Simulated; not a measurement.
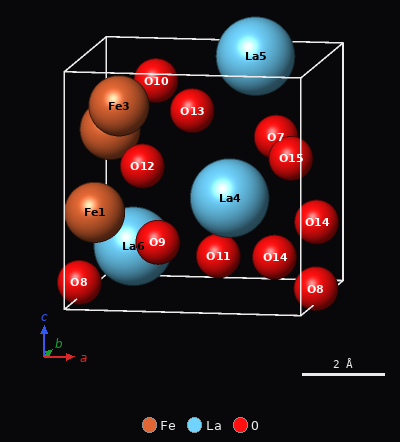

*The structure as given in the input (spheres-only view of the cell of the calculation, seen slightly off an axis; atoms are numbered from 1 in the order of the input). An atom can appear more than once, as a periodic image.*

# LaFeO$_{3}$: molecular dynamics (part 1 of 6)

The run: molecular dynamics of LaFeO$_{3}$ (disordered cell, 15 atoms in the cell). Method and program: DFT PBE, scalar-relativistic, plane waves, PAW, spin-polarised.

The structure derives from a Materials Project entry. It belongs to a series of runs on one base structure; here: melt, thermostat set to 3300 K. Figures and captions count atoms from 1; the log counts them from 0 in places.

## The program's output
```
Warning: md: disabling space-group detection — thermal motion breaks the input geometry's symmetry, so no spatial operation reduces the k-mesh or symmetrises the density; time reversal is kept, so that k and −k are solved as one point where they differ and the mesh holds both, and exact exchange and, on two spinor components, a DFT+U term hold to it where the run has them: on two components no moment then forms, and a state that bears one, which a typed moment (crystal.atoms[].spin; refused beside efield: under a hybrid functional) reaches, can lie lower, under hf by electronvolts; crystal.symmetry.detect: false (a key that needs symmetry detection or time reversal refuses this as the deck is read) with time_reversal: false beside it drops time reversal too
Warning: scf.convergence.dr2_threshold = 1e-6 eV is looser than this run's default, which is 1e-7 eV or tighter. The error in the forces grows as the threshold's square root, so leave the key out unless less accurate forces are enough
Warning: output.stress: scf.convergence.dr2_threshold = 1e-6 eV is looser than the 1.5e-9 eV advised for a printed stress (1e-10 eV for each atom of the cell: 15). What an SCF threshold leaves in a stress goes as its square root, and in the free energy as the threshold itself, and one threshold admits the most on a small cell: of the crystals measured, under no hybrid functional and no lock of the moments, on runs that ended without the residual-converged pass, on stresses that held no estimate of that error, the worst erred by over 100 MPa in a component at 1e-7 eV an atom and by under 5 at 1e-10. Set scf.convergence.dr2_threshold to 1.5e-9 eV or tighter. The threshold is an SCF's pass mark: one that does not reach it within its budget of iterations ends unconverged, or closes short of it on a stop that the run arms, and scf.convergence.dr2_threshold's page says what that costs each kind of run
La: projections on atomic orbitals take those of the free atom [Kr 4d10] 4f0 5s2 5p6 5d1 6s2, of charge +0.00 (hamiltonian.pseudopotentials.projection_atoms); the dataset's partial waves leave at most 1.9e-5 of an orbital's norm unspanned inside its sphere
Engine: dft, x86_64-unknown-linux-gnu
Pseudopotentials: kind: paw
Pseudopotential: Fe, paw, valence charge 16, recommended cutoff 420 eV (normal), Fe.paw
Pseudopotential: La, paw, valence charge 11, recommended cutoff 420 eV (normal), La.paw
Pseudopotential: O, paw, valence charge 6, recommended cutoff 420 eV (normal), O.paw
Functional definition: PBE
  parameter kappa = 0.804
  parameter beta = 0.06672455060314922
  exchange = pbe_x(kappa = kappa, mu = beta*pi^2/3)
  correlation = pbe_c(beta = beta)
Crystal: 15 atoms, lattice volume = 201.967 Å³
Basis set: ecut = 420 eV, 3911 PW (Γ), exchange–correlation on 80×80×80 points (8 copies of the dense FFT grid, shifted against one another)
Bands: 87, of which v1, the nominal top of the filled ones, is band 68 counted from 1 (67 counted from 0)
Symmetry: 1 space group operations
k-points: 1
Non-local potential: Fe, projectors of the file, l = 0: 3, l = 1: 2, l = 2: 3, l = 3: 1
Non-local potential: La, projectors of the file, l = 0: 3, l = 1: 2, l = 2: 2, l = 3: 3
Non-local potential: O, projectors of the file, l = 0: 2, l = 1: 2, l = 2: 1
PAW form: soft (Blöchl's): semilocal exchange-correlation on the pseudo side does not see the compensation charge
PAW one-centre angular grid: Fe, 590 points (default); XC on 64 Gauss nodes
PAW one-centre angular grid: La, 590 points (default); XC on 64 Gauss nodes
PAW one-centre angular grid: O, 110 points (default); XC on 64 Gauss nodes
Initial density: superposition of atomic densities (chi_scale 0.1, normalization cell, long waves kept (reshape's long-wave potential 0.04 eV rms))
Starting moments: Σ|m| = 8.115 μB on 3 of 15 sites
Initial wavefunctions: pseudopotential atomic-orbital guess
Functional: x = pbe(κ = 0.804, μ = 0.2195149727645171), c = pbe(β = 0.06672455060314922)
SCF iter   1: F=—  HF=-37312.690274 eV  |F-HF|=—  |Δ(HF+E_count)|=         —  Δρ=1.30e-1 (↑6.21e-2 ↓1.30e-1)  dr2=8.47e1  dr2_m=3.50e0  M=6.959 μB ∫|m|=7.274 μB  β_m=0.30  ethr=3.10e-3  ⟨swp⟩=5.0  Hψ=620  notcnv=0
preconditioner: auto → Resta (q_TF=auto, 2.551 Å⁻¹)  ε∞=9.2  [insulator: Δε(μ)=0.282 eV  Ē_g=9.354 eV  σ=0.100 eV  W_gap=0.95  n_scr=56 (ndim 8)  ℏωp=26.8 eV  f_vac=0.000  D(μ)=1.80/eV (n_scr^D=6)  ε∞_Penn≈9.2]
spin=Collinear: Resta preconditioning applied to the charge; magnetization (m = ρ↑ − ρ↓) channel mixes plain (no charge-response kernel on spin).
SCF iter   2: F=—  HF=-37316.560470 eV  |F-HF|=—  |Δ(HF+E_count)|=    3.87e0  Δρ=1.83e-1 (↑1.83e-1 ↓1.74e-1)  dr2=2.65e2  dr2_m=8.49e0  M=4.961 μB ∫|m|=5.388 μB  β_m=0.30  ethr=3.10e-3  ⟨swp⟩=5.0  Hψ=386  notcnv=0  defer=23
SCF iter   3: F=—  HF=-37310.927022 eV  |F-HF|=—  |Δ(HF+E_count)|=    5.63e0  Δρ=1.30e-1 (↑1.30e-1 ↓1.16e-1)  dr2=1.49e2  dr2_m=1.61e0  M=6.403 μB ∫|m|=6.622 μB  β_m=0.30  ethr=3.10e-3  ⟨swp⟩=4.5  Hψ=373  notcnv=0  defer=27
SCF iter   4: F=—  HF=-37305.856681 eV  |F-HF|=—  |Δ(HF+E_count)|=    5.07e0  Δρ=3.65e-2 (↑3.65e-2 ↓2.29e-2)  dr2=4.71e0  dr2_m=4.78e-1  M=6.857 μB ∫|m|=7.115 μB  β_m=0.30  ethr=3.10e-3  ⟨swp⟩=3.0  Hψ=357  notcnv=0  defer=24
SCF iter   5: F=—  HF=-37305.353081 eV  |F-HF|=—  |Δ(HF+E_count)|=   5.04e-1  Δρ=5.00e-2 (↑2.43e-2 ↓5.00e-2)  dr2=6.14e0  dr2_m=1.60e0  M=8.186 μB ∫|m|=8.314 μB  β_m=0.30  ethr=3.10e-3  ⟨swp⟩=5.0  Hψ=307  notcnv=0  defer=18
SCF iter   6: F=—  HF=-37305.780558 eV  |F-HF|=—  |Δ(HF+E_count)|=   4.27e-1  Δρ=4.57e-2 (↑4.57e-2 ↓4.16e-2)  dr2=1.13e1  dr2_m=1.26e0  M=9.036 μB ∫|m|=9.176 μB  β_m=1.00  ethr=3.10e-3  ⟨swp⟩=3.0  Hψ=232  notcnv=0  defer=17
SCF iter   7: F=—  HF=-37305.316085 eV  |F-HF|=—  |Δ(HF+E_count)|=   4.64e-1  Δρ=2.65e-2 (↑2.41e-2 ↓2.65e-2)  dr2=8.55e-1  dr2_m=8.05e-1  M=10.150 μB ∫|m|=10.280 μB  β_m=1.00  ethr=3.10e-3  ⟨swp⟩=3.0  Hψ=205  notcnv=0  defer=17
SCF iter   8: F=—  HF=-37305.332956 eV  |F-HF|=—  |Δ(HF+E_count)|=   1.69e-2  Δρ=2.38e-2 (↑1.30e-2 ↓2.38e-2)  dr2=1.51e0  dr2_m=3.05e-1  M=10.642 μB ∫|m|=10.773 μB  β_m=0.30  ethr=6.34e-4  ⟨swp⟩=3.5  Hψ=310  notcnv=0  defer=17
SCF iter   9: F=—  HF=-37305.532341 eV  |F-HF|=—  |Δ(HF+E_count)|=   1.99e-1  Δρ=1.09e-2 (↑1.09e-2 ↓9.06e-3)  dr2=6.95e-2  dr2_m=1.54e-1  M=10.683 μB ∫|m|=10.834 μB  β_m=1.00  ethr=6.34e-4  ⟨swp⟩=2.5  Hψ=192  notcnv=0  defer=21
SCF iter  10: F=—  HF=-37305.628718 eV  |F-HF|=—  |Δ(HF+E_count)|=   9.64e-2  Δρ=5.65e-3 (↑5.55e-3 ↓5.65e-3)  dr2=2.95e-2  dr2_m=4.42e-2  M=10.880 μB ∫|m|=11.043 μB  β_m=1.00  ethr=5.14e-5  ⟨swp⟩=2.0  Hψ=305  notcnv=0  defer=21
SCF iter  11: F=—  HF=-37305.719295 eV  |F-HF|=—  |Δ(HF+E_count)|=   9.06e-2  Δρ=3.35e-3 (↑2.99e-3 ↓3.35e-3)  dr2=1.35e-2  dr2_m=1.28e-2  M=10.983 μB ∫|m|=11.153 μB  β_m=1.00  ethr=2.19e-5  ⟨swp⟩=2.0  Hψ=254  notcnv=0  defer=21
SCF iter  12: F=—  HF=-37305.793206 eV  |F-HF|=—  |Δ(HF+E_count)|=   7.39e-2  Δρ=1.97e-3 (↑1.97e-3 ↓1.75e-3)  dr2=1.01e-2  dr2_m=3.70e-3  M=11.013 μB ∫|m|=11.192 μB  β_m=0.30  ethr=1.00e-5  ⟨swp⟩=2.0  Hψ=296  notcnv=0  defer=21
Mixer restart at iter 12: flushing history
spin-set hold released at iteration 12 (site moments contracting): the magnetisation degrees of freedom join the quasi-Newton model from the next iteration; the mixer history was flushed
SCF iter  13: F=—  HF=-37305.853716 eV  |F-HF|=—  |Δ(HF+E_count)|=   6.05e-2  Δρ=2.77e-3 (↑2.41e-3 ↓2.77e-3)  dr2=2.54e-2  dr2_m=6.62e-3  M=11.029 μB ∫|m|=11.212 μB  β_m=0.65  ethr=7.47e-6  ⟨swp⟩=2.0  Hψ=300  notcnv=0  defer=21
SCF iter  14: F=—  HF=-37305.935276 eV  |F-HF|=—  |Δ(HF+E_count)|=   8.16e-2  Δρ=1.07e-2 (↑6.15e-3 ↓1.07e-2)  dr2=5.34e-1  dr2_m=3.37e-2  M=11.036 μB ∫|m|=11.227 μB  β_m=0.37  ethr=7.47e-6  ⟨swp⟩=2.0  Hψ=332  notcnv=0  defer=21  recentre
SCF iter  15: F=—  HF=-37305.914626 eV  |F-HF|=—  |Δ(HF+E_count)|=   2.06e-2  Δρ=2.77e-3 (↑2.77e-3 ↓1.11e-3)  dr2=2.12e-2  dr2_m=2.54e-3  M=11.068 μB ∫|m|=11.259 μB  β_m=0.49  ethr=7.47e-6  ⟨swp⟩=2.0  Hψ=325  notcnv=0  defer=21
SCF iter  16: F=—  HF=-37305.925280 eV  |F-HF|=—  |Δ(HF+E_count)|=   1.07e-2  Δρ=3.96e-3 (↑1.10e-3 ↓3.96e-3)  dr2=4.81e-2  dr2_m=6.05e-3  M=11.088 μB ∫|m|=11.285 μB  β_m=0.44  ethr=7.47e-6  ⟨swp⟩=2.0  Hψ=301  notcnv=0  defer=21
SCF iter  17: F=—  HF=-37305.924199 eV  |F-HF|=—  |Δ(HF+E_count)|=   1.08e-3  Δρ=2.11e-3 (↑7.35e-4 ↓2.11e-3)  dr2=1.18e-2  dr2_m=2.11e-3  M=11.110 μB ∫|m|=11.305 μB  β_m=0.35  ethr=7.47e-6  ⟨swp⟩=2.5  Hψ=268  notcnv=0  defer=21
SCF iter  18: F=—  HF=-37305.923365 eV  |F-HF|=—  |Δ(HF+E_count)|=   8.34e-4  Δρ=4.53e-4 (↑3.20e-4 ↓4.53e-4)  dr2=4.42e-4  dr2_m=1.87e-4  M=11.107 μB ∫|m|=11.303 μB  β_m=0.48  ethr=7.47e-6  ⟨swp⟩=2.0  Hψ=167  notcnv=0  defer=21
SCF iter  19: F=—  HF=-37305.923359 eV  |F-HF|=—  |Δ(HF+E_count)|=   5.76e-6  Δρ=2.95e-4 (↑1.59e-4 ↓2.95e-4)  dr2=1.15e-4  dr2_m=7.44e-5  M=11.111 μB ∫|m|=11.306 μB  β_m=0.74  ethr=3.28e-7  ⟨swp⟩=2.5  Hψ=299  notcnv=0  defer=21
SCF iter  20: F=—  HF=-37305.923448 eV  |F-HF|=—  |Δ(HF+E_count)|=   8.90e-5  Δρ=3.18e-4 (↑1.31e-4 ↓3.18e-4)  dr2=2.60e-4  dr2_m=4.90e-5  M=11.118 μB ∫|m|=11.313 μB  β_m=0.70  ethr=8.50e-8  ⟨swp⟩=2.0  Hψ=276  notcnv=0  defer=21
SCF iter  21: F=—  HF=-37305.923447 eV  |F-HF|=—  |Δ(HF+E_count)|=   1.16e-6  Δρ=1.50e-4 (↑6.38e-5 ↓1.50e-4)  dr2=4.49e-5  dr2_m=1.41e-5  M=11.125 μB ∫|m|=11.319 μB  β_m=0.85  ethr=8.50e-8  ⟨swp⟩=2.0  Hψ=254  notcnv=0  defer=21
SCF iter  22: F=—  HF=-37305.923456 eV  |F-HF|=—  |Δ(HF+E_count)|=   9.31e-6  Δρ=1.47e-4 (↑4.88e-5 ↓1.47e-4)  dr2=7.06e-5  dr2_m=6.83e-6  M=11.128 μB ∫|m|=11.322 μB  β_m=0.85  ethr=3.32e-8  ⟨swp⟩=2.5  Hψ=288  notcnv=0  defer=21
SCF iter  23: F=—  HF=-37305.923456 eV  |F-HF|=—  |Δ(HF+E_count)|=   4.90e-7  Δρ=5.47e-5 (↑5.47e-5 ↓4.70e-5)  dr2=1.70e-5  dr2_m=6.82e-7  M=11.130 μB ∫|m|=11.324 μB  β_m=0.70  ethr=3.32e-8  ⟨swp⟩=2.0  Hψ=257  notcnv=0  defer=21
SCF iter  24: F=—  HF=-37305.923455 eV  |F-HF|=—  |Δ(HF+E_count)|=   1.73e-6  Δρ=2.91e-5 (↑2.75e-5 ↓2.91e-5)  dr2=5.68e-6  dr2_m=3.30e-7  M=11.131 μB ∫|m|=11.325 μB  β_m=0.85  ethr=1.26e-8  ⟨swp⟩=2.0  Hψ=244  notcnv=0  defer=21
SCF iter  25: F=—  HF=-37305.923455 eV  |F-HF|=—  |Δ(HF+E_count)|=   3.44e-7  Δρ=2.94e-5 (↑2.02e-5 ↓2.94e-5)  dr2=4.71e-6  dr2_m=1.80e-7  M=11.131 μB ∫|m|=11.325 μB  β_m=0.76  ethr=4.21e-9  ⟨swp⟩=2.5  Hψ=229  notcnv=0  defer=21
SCF iter  26: F=—  HF=-37305.923455 eV  |F-HF|=—  |Δ(HF+E_count)|=   6.80e-8  Δρ=2.33e-5 (↑1.55e-5 ↓2.33e-5)  dr2=2.69e-6  dr2_m=1.77e-7  M=11.132 μB ∫|m|=11.326 μB  β_m=0.68  ethr=3.49e-9  ⟨swp⟩=2.0  Hψ=226  notcnv=0  defer=21
SCF iter  27: F=—  HF=-37305.923455 eV  |F-HF|=—  |Δ(HF+E_count)|=   9.70e-9  Δρ=1.40e-5 (↑1.01e-5 ↓1.40e-5)  dr2=1.06e-6  dr2_m=5.59e-8  M=11.132 μB ∫|m|=11.326 μB  β_m=0.67  ethr=1.99e-9  ⟨swp⟩=1.0  Hψ=153  notcnv=0  defer=21
SCF iter  28: F=-37305.923455 eV  HF=-37305.923455 eV  |F-HF|=1.18e-7  |Δ(HF+E_count)|=  1.46e-11  Δρ=6.33e-6 (↑3.06e-6 ↓6.33e-6)  dr2=1.51e-7  dr2_m=1.37e-8  M=11.132 μB ∫|m|=11.326 μB  ethr=7.41e-10  ⟨swp⟩=15.5  Hψ=881  notcnv=0
SCF 1 converged in 28 iterations: F = -37305.923455 eV  dr2 = 1.51e-7
  greatest PAW one-centre occupation: 1.002 electrons in one spin orbital (limit 2), on the Fe atom at site 2 (counted from 0), in its partial waves of l = 1
md step     0: t =     0.00 fs  T =  3080.0 K  F+E_penalty+E_count = -37305.92345491 eV  E_kin = 5.971812 eV  P_inst = 15.7480 GPa  (28 SCF iters)
Initial density: handed on by an earlier stage of this run
Starting moments: Σ|m| = 8.115 μB on 3 of 15 sites; this step starts from the density that it was given
Initial wavefunctions: those handed on with the density
iter 1 solved again at ethr=2.67e-4 eV; its pass at ethr=3.10e-3 eV (dr2=3.60e-1 eV) is discarded
SCF iter   1: F=—  HF=-37305.773748 eV  |F-HF|=—  |Δ(HF+E_count)|=         —  Δρ=9.66e-3 (↑7.11e-3 ↓9.66e-3)  dr2=3.61e-1  dr2_m=4.89e-2  M=11.054 μB ∫|m|=11.257 μB  β_m=0.30  ethr=2.67e-4  ⟨swp⟩=3.0  Hψ=783  notcnv=0
preconditioner: auto → Resta (q_TF=auto, 2.551 Å⁻¹)  ε∞=7.3  [insulator: Δε(μ)=0.272 eV  Ē_g=10.679 eV  σ=0.100 eV  W_gap=0.95  n_scr=56 (ndim 8)  ℏωp=26.8 eV  f_vac=0.047  D(μ)=1.79/eV (n_scr^D=6)  ε∞_Penn≈7.3]
spin=Collinear: Resta preconditioning applied to the charge; magnetization (m = ρ↑ − ρ↓) channel mixes plain (no charge-response kernel on spin).
SCF iter   2: F=—  HF=-37305.813576 eV  |F-HF|=—  |Δ(HF+E_count)|=   3.98e-2  Δρ=1.48e-2 (↑8.32e-3 ↓1.48e-2)  dr2=9.72e-1  dr2_m=5.61e-2  M=11.154 μB ∫|m|=11.342 μB  β_m=0.16  ethr=2.67e-4  ⟨swp⟩=2.5  Hψ=234  notcnv=0  recentre
SCF iter   3: F=—  HF=-37305.768080 eV  |F-HF|=—  |Δ(HF+E_count)|=   4.55e-2  Δρ=5.63e-3 (↑5.05e-3 ↓5.63e-3)  dr2=1.06e-1  dr2_m=2.41e-2  M=11.069 μB ∫|m|=11.270 μB  β_m=0.08  ethr=2.67e-4  ⟨swp⟩=2.0  Hψ=225  notcnv=0
SCF iter   4: F=—  HF=-37305.768390 eV  |F-HF|=—  |Δ(HF+E_count)|=   3.10e-4  Δρ=3.75e-3 (↑3.75e-3 ↓3.59e-3)  dr2=2.84e-2  dr2_m=1.39e-2  M=11.082 μB ∫|m|=11.281 μB  β_m=0.13  ethr=7.85e-5  ⟨swp⟩=1.0  Hψ=202  notcnv=0
SCF iter   5: F=—  HF=-37305.773715 eV  |F-HF|=—  |Δ(HF+E_count)|=   5.33e-3  Δρ=1.60e-3 (↑1.41e-3 ↓1.60e-3)  dr2=5.34e-3  dr2_m=2.61e-3  M=11.073 μB ∫|m|=11.271 μB  β_m=0.24  ethr=2.11e-5  ⟨swp⟩=2.5  Hψ=243  notcnv=0
SCF iter   6: F=—  HF=-37305.774970 eV  |F-HF|=—  |Δ(HF+E_count)|=   1.26e-3  Δρ=7.66e-4 (↑6.72e-4 ↓7.66e-4)  dr2=1.36e-3  dr2_m=5.26e-4  M=11.064 μB ∫|m|=11.262 μB  β_m=0.37  ethr=3.96e-6  ⟨swp⟩=2.0  Hψ=240  notcnv=0
SCF iter   7: F=—  HF=-37305.775066 eV  |F-HF|=—  |Δ(HF+E_count)|=   9.54e-5  Δρ=6.89e-4 (↑2.78e-4 ↓6.89e-4)  dr2=9.44e-4  dr2_m=2.79e-4  M=11.057 μB ∫|m|=11.255 μB  β_m=0.40  ethr=1.01e-6  ⟨swp⟩=2.5  Hψ=252  notcnv=0
SCF iter   8: F=—  HF=-37305.775086 eV  |F-HF|=—  |Δ(HF+E_count)|=   2.07e-5  Δρ=2.81e-4 (↑2.81e-4 ↓2.11e-4)  dr2=2.11e-4  dr2_m=5.21e-5  M=11.055 μB ∫|m|=11.253 μB  β_m=0.41  ethr=6.99e-7  ⟨swp⟩=2.5  Hψ=260  notcnv=0  defer=9
SCF iter   9: F=—  HF=-37305.775108 eV  |F-HF|=—  |Δ(HF+E_count)|=   2.17e-5  Δρ=1.30e-4 (↑1.30e-4 ↓1.30e-4)  dr2=2.60e-5  dr2_m=2.07e-5  M=11.052 μB ∫|m|=11.250 μB  β_m=0.64  ethr=1.56e-7  ⟨swp⟩=2.5  Hψ=246  notcnv=0  defer=9
SCF iter  10: F=—  HF=-37305.775128 eV  |F-HF|=—  |Δ(HF+E_count)|=   1.96e-5  Δρ=7.72e-5 (↑5.47e-5 ↓7.72e-5)  dr2=2.24e-5  dr2_m=2.61e-6  M=11.050 μB ∫|m|=11.248 μB  β_m=0.67  ethr=1.92e-8  ⟨swp⟩=2.0  Hψ=286  notcnv=0  defer=9
SCF iter  11: F=—  HF=-37305.775129 eV  |F-HF|=—  |Δ(HF+E_count)|=   9.06e-7  Δρ=6.65e-5 (↑2.97e-5 ↓6.65e-5)  dr2=9.93e-6  dr2_m=2.54e-6  M=11.049 μB ∫|m|=11.247 μB  β_m=0.73  ethr=1.66e-8  ⟨swp⟩=2.0  Hψ=257  notcnv=0  defer=9
SCF iter  12: F=—  HF=-37305.775129 eV  |F-HF|=—  |Δ(HF+E_count)|=   4.26e-7  Δρ=2.99e-5 (↑2.14e-5 ↓2.99e-5)  dr2=2.39e-6  dr2_m=6.38e-7  M=11.049 μB ∫|m|=11.247 μB  β_m=0.86  ethr=7.35e-9  ⟨swp⟩=2.0  Hψ=211  notcnv=0  defer=9
SCF iter  13: F=—  HF=-37305.775131 eV  |F-HF|=—  |Δ(HF+E_count)|=   1.87e-6  Δρ=5.98e-5 (↑4.27e-5 ↓5.98e-5)  dr2=2.08e-5  dr2_m=6.78e-7  M=11.049 μB ∫|m|=11.246 μB  β_m=0.61  ethr=7.41e-10  ⟨swp⟩=13.5  Hψ=973  notcnv=0  recentre
SCF iter  14: F=—  HF=-37305.775130 eV  |F-HF|=—  |Δ(HF+E_count)|=   8.74e-7  Δρ=4.22e-5 (↑1.29e-5 ↓4.22e-5)  dr2=6.33e-6  dr2_m=5.45e-7  M=11.049 μB ∫|m|=11.247 μB  β_m=0.52  ethr=1.77e-9  ⟨swp⟩=2.0  Hψ=280  notcnv=0
SCF iter  15: F=-37305.775130 eV  HF=-37305.775130 eV  |F-HF|=2.74e-7  |Δ(HF+E_count)|=   1.33e-7  Δρ=9.54e-6 (↑6.44e-6 ↓9.54e-6)  dr2=3.60e-7  dr2_m=3.88e-8  M=11.048 μB ∫|m|=11.246 μB  ethr=7.41e-10  ⟨swp⟩=4.0  Hψ=622  notcnv=0
SCF 2 converged in 15 iterations: F = -37305.775130 eV  dr2 = 3.60e-7
[... from here on the iterations of each SCF are left out, up to the last one ...]
md step     1: t =     2.00 fs  T =  3362.2 K  F+E_penalty+E_count = -37305.77512964 eV  E_kin = 6.518991 eV  P_inst = 16.9037 GPa  (15 SCF iters)
[... from here on the SCF iterations and repeated set-up lines of each step are left out, up to the last step ...]
SCF 3 converged in 14 iterations: F = -37305.317331 eV  dr2 = 6.89e-7
md step     2: t =     4.00 fs  T =  2598.0 K  F+E_penalty+E_count = -37305.31733127 eV  E_kin = 5.037251 eV  P_inst = 17.6394 GPa  (14 SCF iters)
SCF 4 converged in 17 iterations: F = -37304.716072 eV  dr2 = 1.29e-7
md step     3: t =     6.00 fs  T =  1956.6 K  F+E_penalty+E_count = -37304.71607172 eV  E_kin = 3.793710 eV  P_inst = 18.3386 GPa  (17 SCF iters)
SCF 5 converged in 34 iterations: F = -37304.240971 eV  dr2 = 3.84e-7
md step     4: t =     8.00 fs  T =  2157.4 K  F+E_penalty+E_count = -37304.24097149 eV  E_kin = 4.182894 eV  P_inst = 17.9439 GPa  (116 SCF iters)
SCF 6 converged in 18 iterations: F = -37303.907238 eV  dr2 = 6.20e-7
md step     5: t =    10.00 fs  T =  2100.0 K  F+E_penalty+E_count = -37303.90723829 eV  E_kin = 4.071657 eV  P_inst = 18.5149 GPa  (18 SCF iters)
SCF 7 converged in 18 iterations: F = -37303.836769 eV  dr2 = 1.71e-7
md step     6: t =    12.00 fs  T =  1876.8 K  F+E_penalty+E_count = -37303.83676869 eV  E_kin = 3.638926 eV  P_inst = 18.3535 GPa  (18 SCF iters)
SCF 8 converged in 41 iterations: F = -37303.955691 eV  dr2 = 1.19e-8
md step     7: t =    14.00 fs  T =  2498.3 K  F+E_penalty+E_count = -37303.95569143 eV  E_kin = 4.843889 eV  P_inst = 20.3030 GPa  (41 SCF iters)
SCF 9 converged in 36 iterations: F = -37304.155390 eV  dr2 = 4.95e-8
md step     8: t =    16.00 fs  T =  3398.4 K  F+E_penalty+E_count = -37304.15539005 eV  E_kin = 6.589163 eV  P_inst = 21.4089 GPa  (36 SCF iters)
SCF 10 converged in 18 iterations: F = -37304.231876 eV  dr2 = 2.14e-7
```

The PBE dynamics run behind this (15 atoms in its input) took 3.8 min on 8 threads of Intel Xeon 6975P-C (Granite Rapids), with a peak memory of 0.6 GiB. The command was `dft run input.yaml --threads 8 --pin off --max-ram 14336MiB --backend cpu --events-out ev --progress --plain --runs-dir out`. The host was shared, so the time is rough. The program was a development build.
